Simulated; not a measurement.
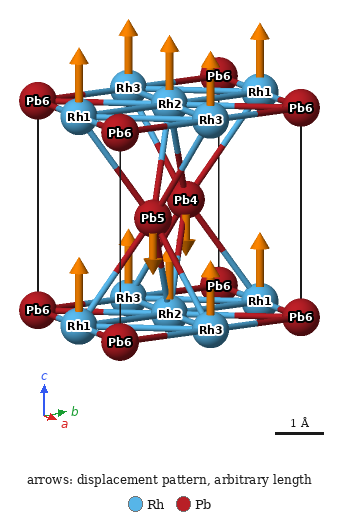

One vibrational mode of a crystal of RhPb at the zone centre. The orange arrows are the displacements of the atoms (eigenvector over the root of the mass), of arbitrary overall length and sign. Style: ball-and-stick. Shown: the cell of the calculation, slightly off an axis.

All numbers below come from DFT LDA, scalar-relativistic, plane waves, PAW. (plane-wave cutoff 420 eV; k-point mesh 6 × 6 × 8; occupations fermi dirac; smearing width 0.15 eV; no spin polarisation)

The frequencies depend somewhat on the k-mesh and the smearing.

Describe the mode and give its frequency.

This is the A₂u mode at 198 cm⁻¹, optical level 9 of 10, counted from below (1 lower level is imaginary, so the structure is unstable), infrared-active by symmetry. The Pb (1a) atoms hardly move; the Rh sublattice moves against the Pb (2d) sublattice, along c; the kinetic energy is shared as Rh 56 %, Pb 44 %. In this calculation the crystal has no gap, so free carriers would screen its infrared response.

Cost: the LDA phonon run behind this took 4.1 min (wall time) on 2 threads of Arm Neoverse V2, with a peak memory of 1.5 GiB. The command was `dft run input.yaml --threads 2 --pin off --max-ram 6144MiB --backend cpu --events-out ev --progress --plain --runs-dir out`. The host was shared with other jobs. The program was a development build.
